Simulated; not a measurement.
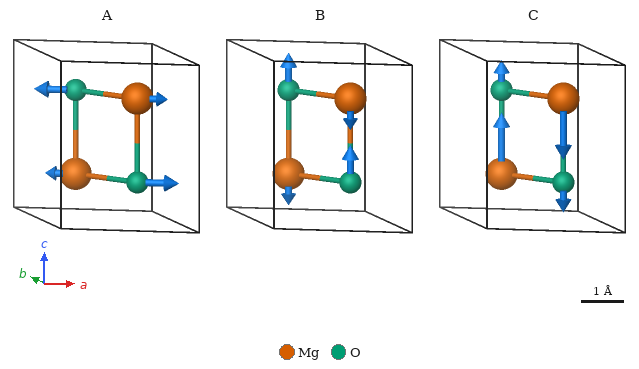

Modes of solid MgO relaxed at 22 GPa, space group P6₃/mmc (No. 194), at the zone centre (one member of each degenerate set). The blue arrows are the displacements of the atoms (eigenvector over the root of the mass), of arbitrary overall length and sign. A ball-and-stick model of the cell of the calculation, seen slightly off an axis.

Computed with DFT PBE, scalar-relativistic, plane waves, PAW.

Frequencies are those without the non-analytic (LO–TO) term.

Question: Which are infrared-active and which Raman-active?

Answer: A is E₂g, Raman-active by symmetry (616 cm⁻¹). B is A₂u, infrared-active by symmetry (463 cm⁻¹). C is B₁g, silent by symmetry (neither infrared- nor Raman-active) (447 cm⁻¹). The crystal has a centre of inversion, so no mode is both.

The PBE phonon run behind this took 2.2 min (wall time) on one thread of Intel Xeon Platinum 8488C (Sapphire Rapids), with a peak memory of 1.2 GiB. The host was shared, and the program was a development build.
